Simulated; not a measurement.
## Geometry relaxation of ZrS2

System: ZrS2 (P-3m1, 3 atoms in the cell).
Method: DFT, LDA, plane waves, PAW.

The structure derives from an entry of the Crystallography Open Database. The run did not end well. Figures and captions count atoms from 1; the log counts them from 0 in places.

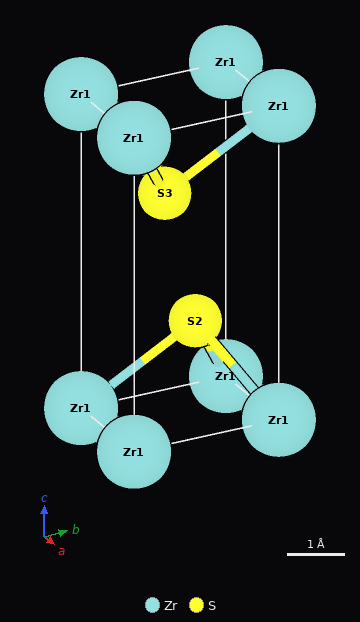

*The input geometry (ball-and-stick view of the cell of the calculation, seen slightly off an axis; atoms are numbered from 1 in the order of the input).*

Near neighbours in the crystal (not all of them lie inside the picture): Zr has 6 S at 2.53 Å; S has 3 Zr at 2.53 Å.

**What the run reported**

| quantity | value |
| --- | --- |
| outcome | stopped at the time limit |
| space group (tolerance 0.01 Å) | P-3m1 (164) → Cm (8) |
| final cell | a = 3.347 Å, b = 3.347 Å, c = 5.133 Å, α = 90.00°, β = 90.01°, γ = 120.00° |
| hardware | 1 thread of Intel Xeon (Sapphire Rapids), 192 GiB of memory available, shared host |
| wall time | 4.1 min |
| peak memory | 0.78 GiB |

**What went wrong**

Settings noted for this run: crystal.symmetry set to {"detect": false}. The run was cut off by its time limit, so the output is incomplete.

**Input**
```yaml
crystal:
  lattice:
    - [3.5950567026, 0.0, 0.0]
    - [-1.7975283513, 3.1134104325, 0.0]
    - [0.0, 0.0, 5.6519435442]
  atoms:
    - { symbol: Zr, position: [0.0, 0.0, 0.0] }
    - { symbol: S, position: [0.3333333333, 0.6666666667, 0.2568700789] }
    - { symbol: S, position: [0.6666666667, 0.3333333333, 0.7431299211] }
  symmetry: { detect: false }
basis:
  ecutwfc: 420
kpoints:
  mp_grid: { grid: [12, 12, 6] }
hamiltonian:
  xc: lda
scf:
  occupations: { method: fixed }
output:
  forces: true
  eigenvalues: true
  stress: true
relax:
  adjacent_minimum: "off"
  f_tol: 0.001
  max_steps: 60
  cell: { stress_tol: 0.02, p_target: 20.0 }
```

Launched with:
```bash
dft run input.yaml --threads 1 --pin off --max-ram 3072MiB --backend cpu --events-out ev --progress --plain --runs-dir out
```

**The program's output**
```
the start keeps a symmetry that the run doesn't impose, so 3 atoms are moved at random by 1.00e-2 Å, to let the relaxation leave a saddle point. relax.escape_saddle: false keeps them in place
Engine: dft, x86_64-unknown-linux-gnu
Pseudopotentials: kind: paw
Pseudopotential: Zr, paw, valence charge 12, recommended cutoff 420 eV (normal), Zr.paw
Pseudopotential: S, paw, valence charge 6, recommended cutoff 420 eV (normal), S.paw
Functional definition: SPW92
  exchange = slater_x
  correlation = pw_c
Crystal: 3 atoms, lattice volume = 63.262 Å³
Basis set: ecut = 420 eV, 1231 PW (Γ)
Bands: 16, of which v1, the nominal top of the filled ones, is band 12 counted from 1 (11 counted from 0)
Symmetry: 1 space group operations
k-points: 436 of 864 (time reversal used)
Non-local potential: Zr, projectors of the file, l = 0: 3, l = 1: 2, l = 2: 2, l = 3: 2
Non-local potential: S, projectors of the file, l = 0: 2, l = 1: 2, l = 2: 2
PAW form: soft (Blöchl's): semilocal exchange-correlation on the pseudo side does not see the compensation charge
PAW frozen core: Zr, regenerated for the run's functional, and the local potential with it (the file was generated under x = pbe(κ = 0.804, μ = 0.2195149727645171), c = pbe(β = 0.06672455060314922))
PAW frozen core: S, regenerated for the run's functional, and the local potential with it (the file was generated under x = pbe(κ = 0.804, μ = 0.2195149727645171), c = pbe(β = 0.06672455060314922))
PAW one-centre angular grid: Zr, 590 points (default); XC on 64 Gauss nodes
PAW one-centre angular grid: S, 110 points (default); XC on 64 Gauss nodes
Initial density: superposition of atomic densities (neutral atoms: chi_scale 0, normalization atom), corrected by the library's trained network
Initial wavefunctions: pseudopotential atomic-orbital guess
Functional: x = slater, c = lda
SCF iter   1: F=—  HF=-5821.283152 eV  |F-HF|=—  |Δ(HF+E_count)|=         —  Δρ=6.66e-3  dr2=4.08e-2  ethr=1.77e-3  ⟨swp⟩=4.7  Hψ=34166  notcnv=0  defer=680
preconditioner: auto → Resta (q_TF=auto, 2.321 Å⁻¹)  ε∞=6.6  [insulator: Δε(μ)=0.385 eV  Ē_g=7.883 eV  n_scr=22 (ndim 8)  ℏωp=18.7 eV  f_vac=0.007  ε∞_Penn≈6.6]
SCF iter   2: F=—  HF=-5821.275773 eV  |F-HF|=—  |Δ(HF+E_count)|=   7.38e-3  Δρ=2.97e-3  dr2=2.76e-3  ethr=1.70e-4  ⟨swp⟩=2.0  Hψ=11322  notcnv=0  defer=871
SCF iter   3: F=—  HF=-5821.275307 eV  |F-HF|=—  |Δ(HF+E_count)|=   4.65e-4  Δρ=1.31e-3  dr2=6.88e-4  ethr=1.15e-5  ⟨swp⟩=1.0  Hψ=6987  notcnv=0  defer=871
SCF iter   4: F=—  HF=-5821.275213 eV  |F-HF|=—  |Δ(HF+E_count)|=   9.39e-5  Δρ=1.39e-4  dr2=2.21e-5  ethr=2.87e-6  ⟨swp⟩=1.6  Hψ=8753  notcnv=0  defer=13
SCF iter   5: F=—  HF=-5821.275215 eV  |F-HF|=—  |Δ(HF+E_count)|=   1.17e-6  Δρ=3.70e-5  dr2=1.05e-6  ethr=9.21e-8  ⟨swp⟩=2.5  Hψ=10745  notcnv=0  defer=1
SCF iter   6: F=-5821.275215 eV  HF=-5821.275215 eV  |F-HF|=4.37e-9  |Δ(HF+E_count)|=   4.10e-7  Δρ=5.52e-6  dr2=2.63e-8  ethr=4.17e-10  ⟨swp⟩=7.1  Hψ=34244  notcnv=0
SCF 1 converged in 6 iterations: F = -5821.275215 eV  dr2 = 2.63e-8
  greatest PAW one-centre occupation: 0.997 electrons in one spin orbital (limit 2), on the Zr atom at site 0 (counted from 0), in its partial waves of l = 0
relax step   1: F+E_penalty+E_count = -5821.27521498 eV  Δ(F+E_penalty+E_count) = +0.000e0 eV  max|allowed force component| = 8.864e-2 eV/Å  Δτ_max = 0.0000 Å  P = -0.004 GPa  Ω = 63.262 Å³  (6 SCF iters, dr2 threshold 1.00e-7 eV, accepted)
Crystal: 3 atoms, lattice volume = 54.786 Å³
Basis set: ecut = 420 eV, 1085 PW (Γ)
Initial density: handed on by an earlier stage of this run
Initial wavefunctions: those handed on with the density
iter 1 solved again at ethr=2.61e-3 eV; its pass at ethr=3.10e-3 eV (dr2=6.27e-1 eV) is discarded
SCF iter   1: F=—  HF=-5821.153518 eV  |F-HF|=—  |Δ(HF+E_count)|=         —  Δρ=1.63e-2  dr2=6.40e-1  ethr=2.61e-3  ⟨swp⟩=1.0  Hψ=39391  notcnv=0  defer=134
preconditioner: auto → none  [insulator: Δε(μ)=0.075 eV  Ē_g=8.337 eV  n_scr=10 (ndim 8)  ℏωp=20.1 eV  f_vac=0.000  ε∞_Penn≈6.8]
SCF iter   2: F=—  HF=-5821.227029 eV  |F-HF|=—  |Δ(HF+E_count)|=   7.35e-2  Δρ=2.25e-2  dr2=1.02e0  ethr=2.61e-3  ⟨swp⟩=3.1  Hψ=12386  notcnv=0  defer=811
SCF iter   3: F=—  HF=-5821.022949 eV  |F-HF|=—  |Δ(HF+E_count)|=   2.04e-1  Δρ=5.28e-3  dr2=3.82e-2  ethr=2.61e-3  ⟨swp⟩=2.0  Hψ=11419  notcnv=0  defer=776
SCF iter   4: F=—  HF=-5821.015642 eV  |F-HF|=—  |Δ(HF+E_count)|=   7.31e-3  Δρ=9.09e-4  dr2=8.38e-4  ethr=1.59e-4  ⟨swp⟩=2.1  Hψ=10723  notcnv=0  defer=864
SCF iter   5: F=—  HF=-5821.015559 eV  |F-HF|=—  |Δ(HF+E_count)|=   8.26e-5  Δρ=4.31e-4  dr2=2.03e-4  ethr=3.49e-6  ⟨swp⟩=2.4  Hψ=11629  notcnv=0  defer=864
SCF iter   6: F=—  HF=-5821.015518 eV  |F-HF|=—  |Δ(HF+E_count)|=   4.13e-5  Δρ=1.46e-4  dr2=2.51e-5  ethr=8.46e-7  ⟨swp⟩=2.4  Hψ=9151  notcnv=0  defer=603
SCF iter   7: F=—  HF=-5821.015514 eV  |F-HF|=—  |Δ(HF+E_count)|=   4.12e-6  Δρ=4.03e-5  dr2=2.57e-6  ethr=1.04e-7  ⟨swp⟩=2.8  Hψ=11973  notcnv=0  defer=766
SCF iter   8: F=-5821.015513 eV  HF=-5821.015513 eV  |F-HF|=1.22e-8  |Δ(HF+E_count)|=   5.89e-7  Δρ=8.64e-6  dr2=2.36e-8  ethr=1.25e-9  ⟨swp⟩=6.7  Hψ=43755  notcnv=0
SCF 2 converged in 8 iterations: F = -5821.015513 eV  dr2 = 2.36e-8
relax step   2: F+E_penalty+E_count = -5821.01551306 eV  Δ(F+E_penalty+E_count) = +2.597e-1 eV  max|allowed force component| = 8.603e-1 eV/Å  Δτ_max = 0.0804 Å  P = +13.782 GPa  Ω = 54.786 Å³  energy of the carried Pulay correction = +1.105e-3 eV  (8 SCF iters, dr2 threshold 3.00e-7 eV, accepted)
Crystal: 3 atoms, lattice volume = 50.273 Å³
Basis set: ecut = 420 eV, 965 PW (Γ)
iter 1 solved again at ethr=1.01e-3 eV; its pass at ethr=3.10e-3 eV (dr2=2.43e-1 eV) is discarded
SCF iter   1: F=—  HF=-5820.740997 eV  |F-HF|=—  |Δ(HF+E_count)|=         —  Δρ=1.12e-2  dr2=2.46e-1  ethr=1.01e-3  ⟨swp⟩=1.0  Hψ=39488  notcnv=0  defer=550
preconditioner: auto → none  [insulator: Δε(μ)=0.045 eV  Ē_g=8.639 eV  n_scr=8 (ndim 8)  ℏωp=20.9 eV  f_vac=0.000  ε∞_Penn≈6.9]
SCF iter   2: F=—  HF=-5820.768258 eV  |F-HF|=—  |Δ(HF+E_count)|=   2.73e-2  Δρ=1.56e-2  dr2=4.14e-1  ethr=1.01e-3  ⟨swp⟩=3.0  Hψ=11643  notcnv=0  defer=837
SCF iter   3: F=—  HF=-5820.689323 eV  |F-HF|=—  |Δ(HF+E_count)|=   7.89e-2  Δρ=3.96e-3  dr2=1.42e-2  ethr=1.01e-3  ⟨swp⟩=2.0  Hψ=10793  notcnv=0  defer=839
SCF iter   4: F=—  HF=-5820.686636 eV  |F-HF|=—  |Δ(HF+E_count)|=   2.69e-3  Δρ=6.34e-4  dr2=2.01e-4  ethr=5.91e-5  ⟨swp⟩=2.3  Hψ=11045  notcnv=0  defer=869
SCF iter   5: F=—  HF=-5820.686627 eV  |F-HF|=—  |Δ(HF+E_count)|=   8.71e-6  Δρ=1.81e-4  dr2=2.46e-5  ethr=8.38e-7  ⟨swp⟩=2.0  Hψ=10561  notcnv=0  defer=872
SCF iter   6: F=—  HF=-5820.686624 eV  |F-HF|=—  |Δ(HF+E_count)|=   3.64e-6  Δρ=3.90e-5  dr2=5.89e-7  ethr=1.02e-7  ⟨swp⟩=2.8  Hψ=11729  notcnv=0  defer=869
SCF iter   7: F=-5820.686624 eV  HF=-5820.686624 eV  |F-HF|=4.69e-8  |Δ(HF+E_count)|=   1.00e-7  Δρ=9.45e-6  dr2=6.12e-8  ethr=1.25e-9  ⟨swp⟩=7.5  Hψ=41273  notcnv=0
SCF 3 converged in 7 iterations: F = -5820.686624 eV  dr2 = 6.12e-8
relax step   3: F+E_penalty+E_count = -5820.68662359 eV  Δ(F+E_penalty+E_count) = +3.289e-1 eV  max|allowed force component| = 2.101e-1 eV/Å  Δτ_max = 0.1195 Å  P = +19.910 GPa  Ω = 50.273 Å³  energy of the carried Pulay correction = +1.762e-3 eV  (7 SCF iters, dr2 threshold 3.00e-7 eV, accepted)
Crystal: 3 atoms, lattice volume = 49.788 Å³
iter 1 solved again at ethr=4.00e-5 eV; its pass at ethr=3.10e-3 eV (dr2=9.59e-3 eV) is discarded
SCF iter   1: F=—  HF=-5820.633224 eV  |F-HF|=—  |Δ(HF+E_count)|=         —  Δρ=2.34e-3  dr2=1.00e-2  ethr=4.00e-5  ⟨swp⟩=1.5  Hψ=37634  notcnv=0  defer=823
preconditioner: auto → none  [insulator: Δε(μ)=0.025 eV  Ē_g=8.760 eV  n_scr=8 (ndim 8)  ℏωp=21.1 eV  f_vac=0.000  ε∞_Penn≈6.8]
SCF iter   2: F=—  HF=-5820.635371 eV  |F-HF|=—  |Δ(HF+E_count)|=   2.15e-3  Δρ=3.53e-3  dr2=2.17e-2  ethr=4.00e-5  ⟨swp⟩=3.2  Hψ=11954  notcnv=0  defer=864
SCF iter   3: F=—  HF=-5820.631705 eV  |F-HF|=—  |Δ(HF+E_count)|=   3.67e-3  Δρ=1.22e-3  dr2=2.06e-3  ethr=4.00e-5  ⟨swp⟩=2.0  Hψ=9983  notcnv=0  defer=868
SCF iter   4: F=—  HF=-5820.631338 eV  |F-HF|=—  |Δ(HF+E_count)|=   3.67e-4  Δρ=9.95e-5  dr2=9.45e-6  ethr=8.58e-6  ⟨swp⟩=2.0  Hψ=10169  notcnv=0  defer=869
SCF iter   5: F=—  HF=-5820.631338 eV  |F-HF|=—  |Δ(HF+E_count)|=   3.20e-7  Δρ=2.97e-5  dr2=3.92e-7  ethr=3.94e-8  ⟨swp⟩=2.0  Hψ=10034  notcnv=0  defer=171
SCF iter   6: F=-5820.631338 eV  HF=-5820.631338 eV  |F-HF|=6.61e-8  |Δ(HF+E_count)|=   5.81e-8  Δρ=9.54e-6  dr2=7.65e-8  ethr=1.25e-9  ⟨swp⟩=6.8  Hψ=39614  notcnv=0
SCF 4 converged in 6 iterations: F = -5820.631338 eV  dr2 = 7.65e-8
relax step   4: F+E_penalty+E_count = -5820.63133815 eV  Δ(F+E_penalty+E_count) = +5.529e-2 eV  max|allowed force component| = 3.542e-2 eV/Å  Δτ_max = 0.0209 Å  P = +19.945 GPa  Ω = 49.788 Å³  energy of the carried Pulay correction = +1.835e-3 eV  (6 SCF iters, dr2 threshold 3.00e-7 eV, accepted)
Crystal: 3 atoms, lattice volume = 49.830 Å³
Basis set: ecut = 420 eV, 953 PW (Γ)
iter 1 solved again at ethr=7.19e-7 eV; its pass at ethr=3.10e-3 eV (dr2=1.73e-4 eV) is discarded
SCF iter   1: F=—  HF=-5820.636824 eV  |F-HF|=—  |Δ(HF+E_count)|=         —  Δρ=3.32e-4  dr2=1.60e-4  ethr=7.19e-7  ⟨swp⟩=2.0  Hψ=37064  notcnv=0  defer=868
preconditioner: auto → none  [insulator: Δε(μ)=0.005 eV  Ē_g=8.788 eV  n_scr=8 (ndim 8)  ℏωp=21.0 eV  f_vac=0.000  ε∞_Penn≈6.7]
SCF iter   2: F=—  HF=-5820.636857 eV  |F-HF|=—  |Δ(HF+E_count)|=   3.26e-5  Δρ=4.42e-4  dr2=3.37e-4  ethr=6.68e-7  ⟨swp⟩=2.1  Hψ=11019  notcnv=0  defer=872
SCF iter   3: F=—  HF=-5820.636799 eV  |F-HF|=—  |Δ(HF+E_count)|=   5.77e-5  Δρ=1.49e-4  dr2=2.82e-5  ethr=6.68e-7  ⟨swp⟩=2.0  Hψ=9001  notcnv=0  defer=868
```

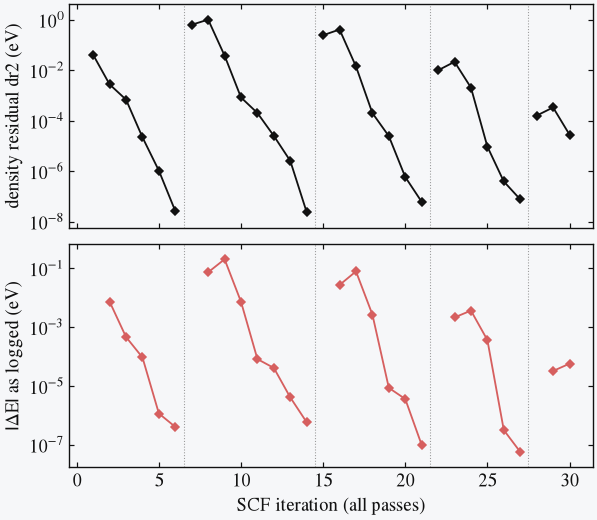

*Convergence of the self-consistent field: density residual dr2 and size of the energy change against the SCF iteration. Dotted lines part the SCF passes that the log prints in full.*

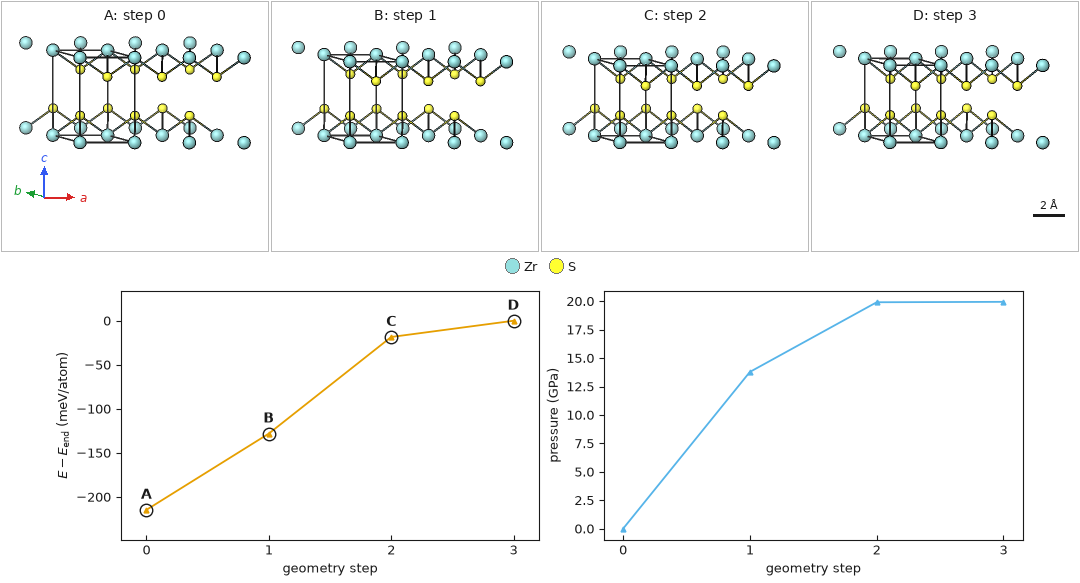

*Frames of the relaxation (ball-and-stick view of the cell of the calculation, repeated 3 × 2 × 1, seen at an oblique angle) above the curves, on which the letters mark them (the first geometry is step 0 here and step 1 in the log).*

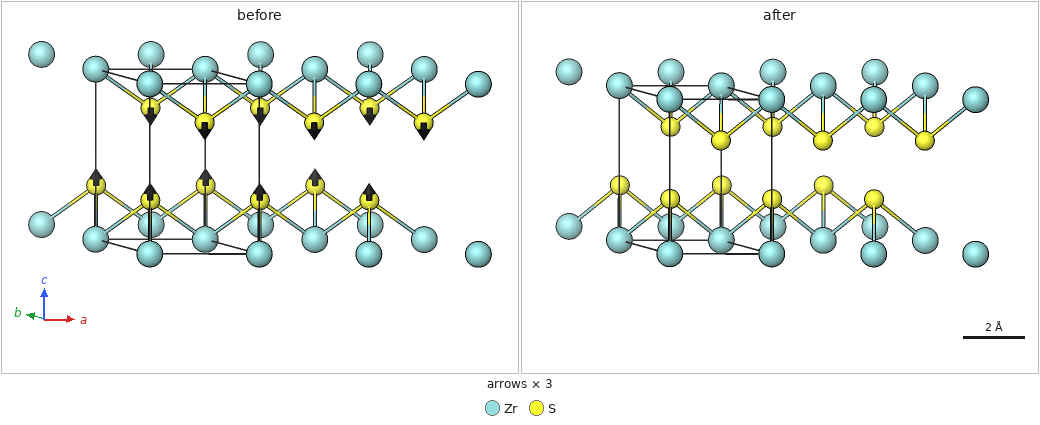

*Before (left) and after (right) the relaxation, at one scale (ball-and-stick view of the cell of the calculation, repeated 3 × 2 × 1, seen at an oblique angle). The black arrows give the displacements (without the part carried along by the change of the cell), magnified 3 times.*

The run was cut off at its time limit before the relaxation converged, so the last structure is only a point on the way. The largest moves relative to the cell, 0.20 Å, are those of S2 and S3. By element the largest moves are S 0.20 Å, Zr 0.01 Å. The volume changes by −21.3 %, with a = b 3.595 → 3.347 Å (−6.9 %), c 5.652 → 5.133 Å (−9.2 %). Among the contacts that change: Zr1–S2 2.552 → 2.461 Å, Zr1–S3 2.541 → 2.459 Å. Among the angles that change: Zr1–S3–Zr1 90.8° → 85.9°, S2–Zr1–S3 89.1° → 94.0°, S2–Zr1–S2 90.6° → 86.0°. The space group (tolerance 0.01 Å) goes from P1 (No. 1) to Cm (No. 8). Over 3 geometry steps the energy rises by 215 meV per atom. Largest force component: 0.089 eV/Å at the start, 0.035 eV/Å at the end. Pressure: 0.00 GPa at the start and 19.95 GPa at the end. (Atoms are counted from 1 in the order of the input.)

**Trajectory as extended XYZ (Å, eV, eV/Å), 4 frames, from step=1 to step=4**
```
3
Lattice="3.5951 0.0000 0.0000 -1.7975 3.1134 0.0000 0.0000 0.0000 5.6519" Properties=species:S:1:pos:R:3:forces:R:3 step=1 energy=-5821.27521 pressure_GPa=-0.00
Zr    0.0009   -0.0097   -0.0021   -0.0075   0.0693   0.0887
S     0.0019    2.0844    1.4561   -0.0197  -0.0333  -0.0461
S     1.7932    1.0461    4.2037    0.0272  -0.0360  -0.0425
3
Lattice="3.4301 0.0003 -0.0010 -1.7148 2.9704 0.0004 -0.0015 -0.0001 5.3769" Properties=species:S:1:pos:R:3:forces:R:3 step=2 energy=-5821.01551 pressure_GPa=13.78
Zr    0.0004   -0.0050    0.0019   -0.0081   0.0688  -0.0018
S     0.0002    1.9865    1.4578    0.0000  -0.0348   0.8603
S     1.7117    0.9961    3.9221    0.0080  -0.0339  -0.8585
3
Lattice="3.3726 0.0003 -0.0009 -1.6861 2.9206 0.0004 -0.0014 -0.0001 5.1036" Properties=species:S:1:pos:R:3:forces:R:3 step=3 energy=-5820.68662 pressure_GPa=19.91
Zr    0.0001   -0.0025    0.0024   -0.0051   0.0409  -0.0212
S    -0.0003    1.9519    1.4910    0.0036  -0.0205   0.2102
S     1.6840    0.9783    3.6149    0.0014  -0.0204  -0.1887
3
Lattice="3.3466 0.0000 -0.0002 -1.6733 2.8982 0.0001 -0.0003 0.0000 5.1332" Properties=species:S:1:pos:R:3:forces:R:3 step=4 energy=-5820.63134 pressure_GPa=19.95
Zr    0.0000   -0.0014    0.0019   -0.0030   0.0248  -0.0042
S    -0.0004    1.9363    1.5187    0.0003  -0.0125  -0.0314
S     1.6721    0.9702    3.6179    0.0027  -0.0123   0.0353
```
